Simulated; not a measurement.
System: Ti₃Sn.

Input file:

```
crystal:
  lattice:
    - [4.15692889, 0.0, 0.0]
    - [0.0, 4.15692889, 0.0]
    - [0.0, 0.0, 4.15692889]
  atoms:
    - { symbol: Sn, position: [0.0, 0.0, 0.0] }
    - { symbol: Ti, position: [0.0, 0.5, 0.5] }
    - { symbol: Ti, position: [0.5, 0.0, 0.5] }
    - { symbol: Ti, position: [0.5, 0.5, 0.0] }
hamiltonian:
  xc: pbesol
  pseudopotentials: { kind: paw }
kpoints:
  mp_grid: { grid: [7, 7, 7] }
scf:
  occupations: { method: fermi_dirac, width: 0.05 }
output:
  forces: true
  stress: true
  eigenvalues: true
  write_density: true
  write_potential: true
  elf: true
  volumetric_format: npy
relax:
  f_tol: 0.01
  max_steps: 40
  cell: { stress_tol: 0.05, p_target: 30.0 }
```

Command:

```sh
dft run input.yaml --threads 2 --pin off --max-ram 5632MiB --backend cpu --events-out ev --progress --plain --runs-dir out
```

Below, planes, directions and counts refer to the conventional cell (a = 3.88 Å, b = 3.88 Å, c = 3.88 Å, α = 90.00°, β = 90.00°, γ = 90.00°).

The fields are those of the run's last geometry, not of the input's.

Space group Pm-3m; a cell that goes back to a database of computed crystals (as listed there, or changed since), not necessarily the ambient phase; computed pressure about 30 GPa in this cell.

Method: Kohn-Sham DFT of a periodic cell, PBEsol, built-in PAW.

Question: What can the converged valence pseudo-density and electron localisation function tell about the bonding?

Answer: Ti–Sn (2.74 Å): ρ at the midpoint is about 0.29 e/Å³; the ELF is about 0.35 at the midpoint.
Ti–Ti (2.74 Å): ρ is about 0.25 e/Å³ halfway; the ELF is about 0.25 at the midpoint; no shared electron pair shows on this line.

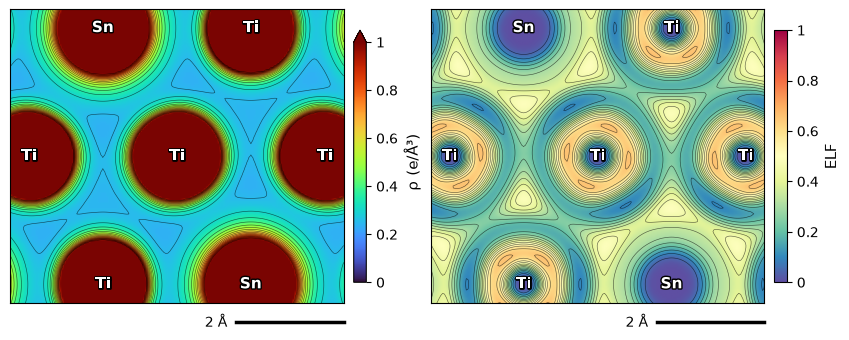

Computed valence pseudo-density and electron localisation function on the (111) plane of the conventional cell, in this order. 

In a PAW calculation such maps are meaningful between the atoms, not at the nuclei.

Cost: the PBEsol cell relaxation behind this (4 atoms in its input) needed 5.7 s on 2 threads of Intel Xeon 6975P-C (Granite Rapids), with a peak memory of 0.43 GiB. The host was shared with other jobs. The program was a development build.
